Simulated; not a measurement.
Geometry relaxation, with input and output: Ti₃O (part 2 of 2)

The same run, continued: Ti₃O (P-31c, 16 atoms in the cell); DFT PBEsol, scalar-relativistic, plane waves, PAW, no spin polarisation; cutoff 420 eV, 12×12×4 k-mesh, Gaussian smearing of 0.1 eV. The structure derives from an entry of the Crystallography Open Database. It belongs to a series of runs on one base structure; here: volume × 1.06, shape and atoms relaxed.

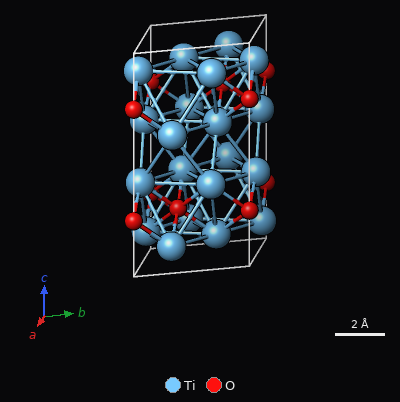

**Figure 1.** The geometry at step 3 of the log (ball-and-stick view of the cell of the calculation, seen at an oblique angle).

### Output, continued
```
  k-point 0: bands = ["-43.0305", "-42.9870", "-42.9579", "-42.9139", "-42.9091", "-42.9091", "-42.9055", "-42.9055", "-42.9033", "-42.9033", "-42.8998", "-42.8998", "-19.7931", "-19.6307", "-19.5910", "-19.5849", "-19.5849", "-19.5334", "-19.5334", "-19.5267", "-19.4817", "-19.4516", "-19.4242", "-19.4242", "-19.4241", "-19.3925", "-19.3925", "-19.3330", "-19.3330", "-19.3177", "-19.3086", "-19.2726", "-19.2712", "-19.2712", "-19.2269", "-19.1938", "-19.1938", "-19.1739", "-19.1739", "-19.1128", "-19.1128", "-19.0996", "-19.0996", "-19.0754", "-19.0754", "-19.0584", "-19.0563", "-19.0563", "-6.9574", "-6.9211", "-6.6671", "-6.6620", "6.1071", "6.3855", "6.3855", "6.4131", "6.4131", "6.4195", "7.0265", "7.0648", "7.1306", "7.1306", "7.1406", "7.1406", "9.2126", "11.1040", "11.2068", "12.1582", "12.2689", "12.3217", "12.4819", "12.4819", "12.6179", "12.6652", "12.6652", "13.0686", "13.1214", "13.1975", "13.1975", "13.1985", "13.1985", "13.3542", "13.5774", "13.5774", "13.7562", "13.7562", "14.1121", "14.1121", "14.3629", "14.4552", "14.5787", "14.5787", "14.9341", "14.9341", "15.1120", "15.1120", "15.2838", "15.3797", "15.4132", "15.4132", "15.5642"]
  k-point 1: bands = ["-43.0264", "-42.9985", "-42.9464", "-42.9181", "-42.9087", "-42.9087", "-42.9065", "-42.9065", "-42.9024", "-42.9024", "-42.9002", "-42.9002", "-19.7705", "-19.6238", "-19.6216", "-19.5811", "-19.5729", "-19.5729", "-19.5283", "-19.5283", "-19.4621", "-19.4549", "-19.4549", "-19.4346", "-19.4182", "-19.4182", "-19.4152", "-19.3335", "-19.2982", "-19.2982", "-19.2911", "-19.2549", "-19.2432", "-19.2432", "-19.2130", "-19.2061", "-19.2061", "-19.1786", "-19.1786", "-19.1146", "-19.1146", "-19.1054", "-19.1054", "-19.0817", "-19.0720", "-19.0720", "-19.0587", "-19.0587", "-6.9521", "-6.9264", "-6.6664", "-6.6628", "6.1460", "6.3653", "6.3896", "6.3896", "6.4090", "6.4090", "7.0311", "7.0581", "7.1314", "7.1314", "7.1387", "7.1387", "9.3825", "10.4629", "11.7829", "12.1754", "12.3265", "12.3367", "12.5403", "12.5403", "12.5530", "12.7024", "12.7024", "12.9160", "13.0429", "13.0429", "13.1186", "13.1186", "13.1411", "13.3017", "13.6735", "13.6735", "13.7757", "13.7757", "14.1695", "14.1695", "14.4141", "14.4546", "14.5021", "14.5021", "14.9862", "14.9862", "15.2378", "15.2378", "15.4131", "15.4667", "15.4802", "15.4802", "15.5275"]
  k-point 2: bands = ["-43.0148", "-43.0148", "-42.9298", "-42.9298", "-42.9078", "-42.9078", "-42.9078", "-42.9078", "-42.9011", "-42.9011", "-42.9011", "-42.9011", "-19.7071", "-19.7071", "-19.6058", "-19.6058", "-19.5427", "-19.5427", "-19.5427", "-19.5427", "-19.4584", "-19.4584", "-19.4584", "-19.4584", "-19.4526", "-19.4526", "-19.3656", "-19.3656", "-19.2665", "-19.2665", "-19.2462", "-19.2462", "-19.2462", "-19.2462", "-19.1994", "-19.1994", "-19.1994", "-19.1994", "-19.1439", "-19.1439", "-19.1140", "-19.1140", "-19.1140", "-19.1140", "-19.0649", "-19.0649", "-19.0649", "-19.0649", "-6.9392", "-6.9392", "-6.6646", "-6.6646", "6.2481", "6.2481", "6.3995", "6.3995", "6.3995", "6.3995", "7.0442", "7.0442", "7.1346", "7.1346", "7.1346", "7.1346", "9.8361", "9.8361", "12.1287", "12.1287", "12.4114", "12.4114", "12.5854", "12.5854", "12.6809", "12.6809", "12.6809", "12.6809", "12.9695", "12.9695", "12.9695", "12.9695", "13.2025", "13.2025", "13.7640", "13.7640", "13.7640", "13.7640", "14.3210", "14.3210", "14.3210", "14.3210", "14.4566", "14.4566", "15.2777", "15.2777", "15.2777", "15.2777", "15.4065", "15.4065", "15.4065", "15.4065", "15.6597"]
  k-point 68: bands = ["-42.9632", "-42.9576", "-42.9576", "-42.9467", "-42.9395", "-42.9395", "-42.9144", "-42.9104", "-42.9104", "-42.8978", "-42.8943", "-42.8943", "-19.7067", "-19.6572", "-19.6572", "-19.5747", "-19.5743", "-19.5743", "-19.5311", "-19.5058", "-19.5058", "-19.4904", "-19.4570", "-19.4180", "-19.4180", "-19.3318", "-19.3318", "-19.3069", "-19.2974", "-19.2974", "-19.2560", "-19.2526", "-19.2526", "-19.2155", "-19.2131", "-19.2131", "-19.1792", "-19.1792", "-19.1544", "-19.1541", "-19.1541", "-19.1297", "-19.1275", "-19.1275", "-19.0915", "-19.0874", "-19.0874", "-19.0813", "-6.8130", "-6.8130", "-6.7776", "-6.7638", "6.0325", "6.0325", "6.5833", "6.6755", "6.6755", "6.6966", "6.7935", "6.7935", "6.8032", "6.8491", "7.4339", "7.4339", "11.2025", "11.2025", "11.6017", "11.6698", "11.6698", "11.7226", "12.0994", "12.0994", "12.2714", "12.3462", "12.3462", "12.8125", "12.8145", "12.8145", "13.0666", "13.1598", "13.1598", "13.2858", "13.3475", "13.3475", "13.5212", "13.9194", "13.9194", "14.6808", "14.6808", "14.7418", "14.8114", "14.8114", "14.8275", "14.9225", "15.1862", "15.1862", "15.5053", "15.6137", "15.6137", "15.8408", "15.8532"]
--- Relaxed structure (4 steps of the walk, 4 accepted, 1 SCFs on fresh bases) ---
  F+E_penalty+E_count = -31943.35090096 eV   max|allowed force component| = 4.642e-3 eV/Å   (the final SCF, on the basis selected at the relaxed cell)
  cell:  # Å, volume = 223.7561 Å³
    - [5.205685518570653, 0.0, -3.5209030966962496e-32]
    - [-2.6028427592853265, 4.5082559031949545, 1.7604515483481248e-32]
    - [-6.460391515284149e-32, 0.0, 9.5342916327643]
  atoms:
    - { symbol: Ti, position: [0.3340257998579913, 1.0090378826807653, 0.11918118159662766] }
    - { symbol: Ti, position: [-0.009037882680764942, 0.3249879171772263, 0.11918118159662766] }
    - { symbol: Ti, position: [0.6750120828227738, 0.6659742001420088, 0.11918118159662766] }
    - { symbol: Ti, position: [-0.009037882680764942, 0.6659742001420088, 0.3808188184033723] }
    - { symbol: Ti, position: [0.6750120828227739, 1.0090378826807653, 0.3808188184033723] }
    - { symbol: Ti, position: [0.3340257998579912, 0.3249879171772263, 0.3808188184033723] }
    - { symbol: Ti, position: [0.6659742001420087, -0.009037882680765002, 0.8808188184033723] }
    - { symbol: Ti, position: [1.009037882680765, 0.6750120828227739, 0.8808188184033723] }
    - { symbol: Ti, position: [0.3249879171772263, 0.3340257998579913, 0.8808188184033723] }
    - { symbol: Ti, position: [1.009037882680765, 0.3340257998579913, 0.6191811815966276] }
    - { symbol: Ti, position: [0.32498791717722625, -0.009037882680765002, 0.6191811815966276] }
    - { symbol: Ti, position: [0.6659742001420087, 0.6750120828227739, 0.6191811815966276] }
    - { symbol: O, position: [0.6666666666666666, 0.3333333333333333, 0.24999999999999997] }
    - { symbol: O, position: [0.3333333333333333, 0.6666666666666667, 0.75] }
    - { symbol: O, position: [-2.276949963063205e-20, -3.6095887650387584e-20, 0.24999999999999997] }
    - { symbol: O, position: [-2.276949963063185e-20, -3.6095887650387174e-20, 0.75] }
```

### Trajectory as extended XYZ (Å, eV, eV/Å), 5 frames, from step=1 to step=5
```
16
Lattice="5.2025 0.0000 0.0000 -2.6013 4.5055 0.0000 0.0000 0.0000 9.5459" Properties=species:S:1:pos:R:3:forces:R:3 step=1 energy=-31943.34475 pressure_GPa=-8.85
Ti   -0.8833    4.5391    1.1341   -0.0477   0.0827   0.0540
Ti   -0.8881    1.4710    1.1341   -0.0478  -0.0827   0.0540
Ti    1.7714    3.0009    1.1341    0.0955   0.0000   0.0540
Ti   -1.7714    3.0009    3.6388   -0.0955   0.0000  -0.0540
Ti    0.8833    4.5391    3.6388    0.0477   0.0827  -0.0540
Ti    0.8881    1.4710    3.6388    0.0478  -0.0827  -0.0540
Ti    3.4846   -0.0336    8.4118    0.0477  -0.0827  -0.0540
Ti    3.4893    3.0345    8.4118    0.0478   0.0827  -0.0540
Ti    0.8299    1.5046    8.4118   -0.0955   0.0000  -0.0540
Ti    4.3726    1.5046    5.9071    0.0955   0.0000   0.0540
Ti    1.7179   -0.0336    5.9071   -0.0477  -0.0827   0.0540
Ti    1.7132    3.0345    5.9071   -0.0478   0.0827   0.0540
O     2.6013    1.5018    2.3865    0.0000   0.0000   0.0000
O     0.0000    3.0037    7.1594    0.0000   0.0000   0.0000
O     0.0000    0.0000    2.3865    0.0000   0.0000   0.0000
O     0.0000    0.0000    7.1594    0.0000   0.0000   0.0000
16
Lattice="5.2060 0.0000 0.0000 -2.6030 4.5086 0.0000 0.0000 0.0000 9.5330" Properties=species:S:1:pos:R:3:forces:R:3 step=2 energy=-31943.34828 pressure_GPa=-8.51
Ti   -0.8898    4.5528    1.1318    0.0240  -0.0322   0.0585
Ti   -0.8949    1.4616    1.1318    0.0159   0.0368   0.0585
Ti    1.7847    3.0027    1.1318   -0.0399  -0.0047   0.0585
Ti   -1.7847    3.0027    3.6347    0.0399  -0.0047  -0.0585
Ti    0.8898    4.5528    3.6347   -0.0240  -0.0322  -0.0585
Ti    0.8949    1.4616    3.6347   -0.0159   0.0368  -0.0585
Ti    3.4928   -0.0443    8.4012   -0.0240   0.0322  -0.0585
Ti    3.4980    3.0470    8.4012   -0.0159  -0.0368  -0.0585
Ti    0.8183    1.5058    8.4012    0.0399   0.0047  -0.0585
Ti    4.3877    1.5058    5.8983   -0.0399   0.0047   0.0585
Ti    1.7132   -0.0443    5.8983    0.0240   0.0322   0.0585
Ti    1.7081    3.0470    5.8983    0.0159  -0.0368   0.0585
O     2.6030    1.5029    2.3833    0.0000   0.0000   0.0000
O     0.0000    3.0057    7.1498    0.0000   0.0000   0.0000
O     0.0000    0.0000    2.3833    0.0000   0.0000   0.0000
O     0.0000    0.0000    7.1498    0.0000   0.0000   0.0000
16
Lattice="5.2045 0.0000 0.0000 -2.6023 4.5072 0.0000 0.0000 0.0000 9.5386" Properties=species:S:1:pos:R:3:forces:R:3 step=3 energy=-31943.35058 pressure_GPa=-8.58
Ti   -0.8876    4.5482    1.1354    0.0024   0.0009   0.0209
Ti   -0.8928    1.4645    1.1354   -0.0020   0.0017   0.0209
Ti    1.7804    3.0018    1.1354   -0.0005  -0.0025   0.0209
Ti   -1.7804    3.0018    3.6339    0.0005  -0.0025  -0.0209
Ti    0.8876    4.5482    3.6339   -0.0024   0.0009  -0.0209
Ti    0.8928    1.4645    3.6339    0.0020   0.0017  -0.0209
Ti    3.4899   -0.0409    8.4032   -0.0024  -0.0009  -0.0209
Ti    3.4950    3.0428    8.4032    0.0020  -0.0017  -0.0209
Ti    0.8219    1.5054    8.4032    0.0005   0.0025  -0.0209
Ti    4.3826    1.5054    5.9047   -0.0005   0.0025   0.0209
Ti    1.7146   -0.0409    5.9047    0.0024  -0.0009   0.0209
Ti    1.7095    3.0428    5.9047   -0.0020  -0.0017   0.0209
O     2.6023    1.5024    2.3846    0.0000   0.0000   0.0000
O     0.0000    3.0048    7.1539    0.0000   0.0000   0.0000
O     0.0000    0.0000    2.3846    0.0000   0.0000   0.0000
O     0.0000    0.0000    7.1539    0.0000   0.0000   0.0000
16
Lattice="5.2057 0.0000 0.0000 -2.6028 4.5083 0.0000 0.0000 0.0000 9.5343" Properties=species:S:1:pos:R:3:forces:R:3 step=4 energy=-31943.35084 pressure_GPa=-8.57
Ti   -0.8875    4.5490    1.1363   -0.0018   0.0027   0.0047
Ti   -0.8929    1.4651    1.1363   -0.0015  -0.0029   0.0047
Ti    1.7805    3.0024    1.1363    0.0033   0.0002   0.0047
Ti   -1.7805    3.0024    3.6308   -0.0033   0.0002  -0.0047
Ti    0.8875    4.5490    3.6308    0.0018   0.0027  -0.0047
Ti    0.8929    1.4651    3.6308    0.0015  -0.0029  -0.0047
Ti    3.4904   -0.0407    8.3980    0.0018  -0.0027  -0.0047
Ti    3.4958    3.0431    8.3980    0.0015   0.0029  -0.0047
Ti    0.8224    1.5059    8.3980   -0.0033  -0.0002  -0.0047
Ti    4.3833    1.5059    5.9035    0.0033  -0.0002   0.0047
Ti    1.7153   -0.0407    5.9035   -0.0018  -0.0027   0.0047
Ti    1.7099    3.0431    5.9035   -0.0015   0.0029   0.0047
O     2.6028    1.5028    2.3836    0.0000   0.0000   0.0000
O     0.0000    3.0055    7.1507    0.0000   0.0000   0.0000
O     0.0000    0.0000    2.3836    0.0000   0.0000   0.0000
O     0.0000    0.0000    7.1507    0.0000   0.0000   0.0000
16
Lattice="5.2057 0.0000 0.0000 -2.6028 4.5083 0.0000 0.0000 0.0000 9.5343" Properties=species:S:1:pos:R:3:forces:R:3 step=5 energy=-31943.35090 pressure_GPa=-8.57
Ti   -0.8875    4.5490    1.1363   -0.0018   0.0027   0.0046
Ti   -0.8929    1.4651    1.1363   -0.0015  -0.0029   0.0046
Ti    1.7805    3.0024    1.1363    0.0033   0.0002   0.0046
Ti   -1.7805    3.0024    3.6308   -0.0033   0.0002  -0.0046
Ti    0.8875    4.5490    3.6308    0.0018   0.0027  -0.0046
Ti    0.8929    1.4651    3.6308    0.0015  -0.0029  -0.0046
Ti    3.4904   -0.0407    8.3980    0.0018  -0.0027  -0.0046
Ti    3.4958    3.0431    8.3980    0.0015   0.0029  -0.0046
Ti    0.8224    1.5059    8.3980   -0.0033  -0.0002  -0.0046
Ti    4.3833    1.5059    5.9035    0.0033  -0.0002   0.0046
Ti    1.7153   -0.0407    5.9035   -0.0018  -0.0027   0.0046
Ti    1.7099    3.0431    5.9035   -0.0015   0.0029   0.0046
O     2.6028    1.5028    2.3836    0.0000   0.0000   0.0000
O     0.0000    3.0055    7.1507    0.0000   0.0000   0.0000
O     0.0000    0.0000    2.3836    0.0000   0.0000   0.0000
O     0.0000    0.0000    7.1507    0.0000   0.0000   0.0000
```

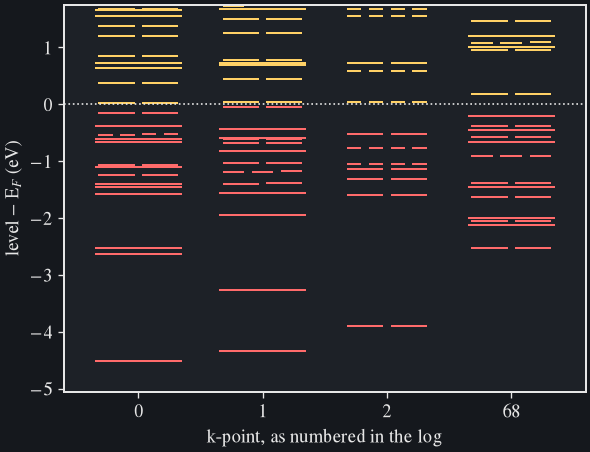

**Figure 2.** Kohn–Sham levels near the Fermi level (dotted) at the few k-points that the log prints; levels within 0.02 eV of each other stand side by side. The system is metallic on the full mesh.

The run was set up as follows.

### Input file
```yaml
crystal:
  lattice:
    - [5.2025130026, 0.0, 0.0]
    - [-2.6012565013, 4.5055084238, 0.0]
    - [0.0, 0.0, 9.5459232865]
  atoms:
    - { symbol: Ti, position: [0.3339429377, 1.0074566113, 0.1188070144] }
    - { symbol: Ti, position: [-0.0074566113, 0.3264863264, 0.1188070144] }
    - { symbol: Ti, position: [0.6735136736, 0.6660570623, 0.1188070144] }
    - { symbol: Ti, position: [-0.0074566113, 0.6660570623, 0.3811929856] }
    - { symbol: Ti, position: [0.6735136736, 1.0074566113, 0.3811929856] }
    - { symbol: Ti, position: [0.3339429377, 0.3264863264, 0.3811929856] }
    - { symbol: Ti, position: [0.6660570623, -0.0074566113, 0.8811929856] }
    - { symbol: Ti, position: [1.0074566113, 0.6735136736, 0.8811929856] }
    - { symbol: Ti, position: [0.3264863264, 0.3339429377, 0.8811929856] }
    - { symbol: Ti, position: [1.0074566113, 0.3339429377, 0.6188070144] }
    - { symbol: Ti, position: [0.3264863264, -0.0074566113, 0.6188070144] }
    - { symbol: Ti, position: [0.6660570623, 0.6735136736, 0.6188070144] }
    - { symbol: O, position: [0.6666666667, 0.3333333333, 0.25] }
    - { symbol: O, position: [0.3333333333, 0.6666666667, 0.75] }
    - { symbol: O, position: [0.0, 0.0, 0.25] }
    - { symbol: O, position: [0.0, 0.0, 0.75] }
basis:
  ecutwfc: 420
kpoints:
  mp_grid: { grid: [12, 12, 4] }
hamiltonian:
  xc: pbesol
scf:
  occupations: { method: gaussian, width: 0.1 }
output:
  forces: true
  stress: true
  eigenvalues: true
relax:
  adjacent_minimum: "off"
  f_tol: 0.01
  max_steps: 30
  cell: { stress_tol: 0.1, fix: [volume] }
```

Run as:
```bash
dft run input.yaml --threads 4 --pin off --max-ram 10240MiB --backend cpu --events-out ev --progress --plain --runs-dir out
```

### Summary

```csv
quantity,value
outcome,converged
space group (tolerance 0.01 Å),P-31c (163)
electrons treated,168
free energy,−31943.3509 eV
Fermi energy,13.730 eV
gap on the k-point mesh,none (metallic)
pressure,−8.57 GPa
final volume,223.76 Å³
largest force (length of the vector) at the end,0.006 eV/Å
final cell,"a = 5.206 Å, b = 5.206 Å, c = 9.534 Å, α = 90.00°, β = 90.00°, γ = 120.00°"
hardware,"4 threads of Oxide Virtual Turin-like (Zen 5), 32 GiB of memory available, shared host"
wall time,2.7 min (CPU time 9.2 min)
peak memory,1.6 GiB
```

The cell is under a tension of 8.6 GPa at this level, so it is not at its volume of zero pressure.
